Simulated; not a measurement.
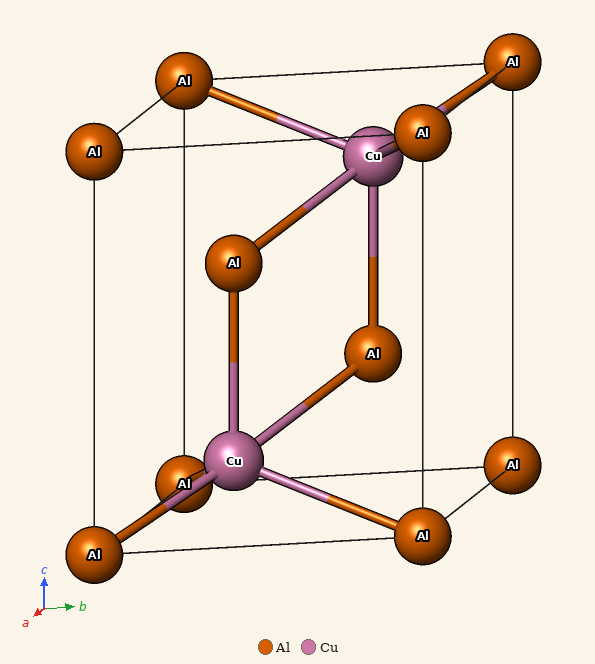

Structure drawing (ball-and-stick), viewed slightly off an axis. The simulation cell is outlined; an atom on or near a face, edge or corner is repeated at each equivalent position.

```
CELL_PARAMETERS angstrom
4.14265 0.00000 0.00000
-2.07133 3.58764 0.00000
0.00000 0.00000 5.04027
ATOMIC_POSITIONS crystal
Al 0.00000 0.00000 0.00000
Al 0.33333 0.66667 0.35119
Al 0.66667 0.33333 0.64881
Cu 0.33333 0.66667 0.84018
Cu 0.66667 0.33333 0.15982
```

Setup: unnamed code, DFT PBE, scalar-relativistic, plane waves, PAW; a 420 eV plane-wave basis, k-point mesh 12×12×8, Gaussian smearing of 0.1 eV, no spin polarisation.

Q: What are the atomic charges by Bader's partition?

A: Al +1.25 e; Cu -1.87 e.

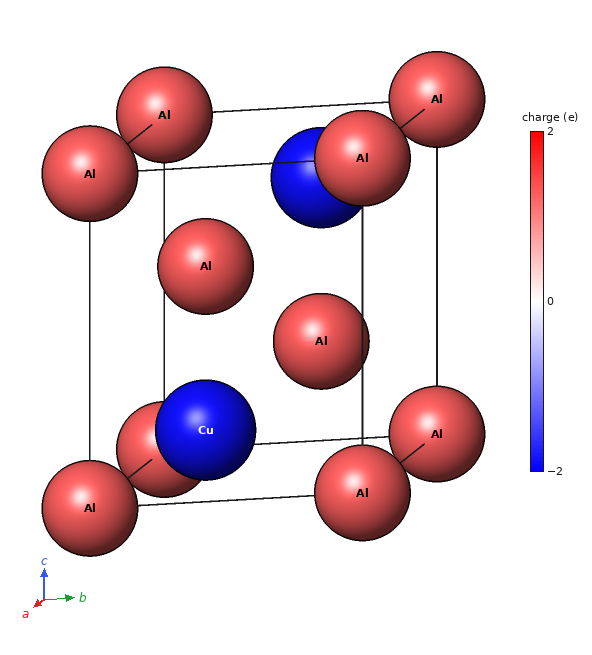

The atoms coloured by those charges.

It goes back to a structure listed in the Materials Project. Earlier steps of the study may have refined or changed the cell and positions. An electronic-structure calculation with the program was run on it.

Cost: a run of the PBE single point behind this (5 atoms in its input) took 71 s of wall time on one thread of Intel Xeon 6975P-C (Granite Rapids), with a peak memory of 0.84 GiB. The host was shared, and the program was a development build.
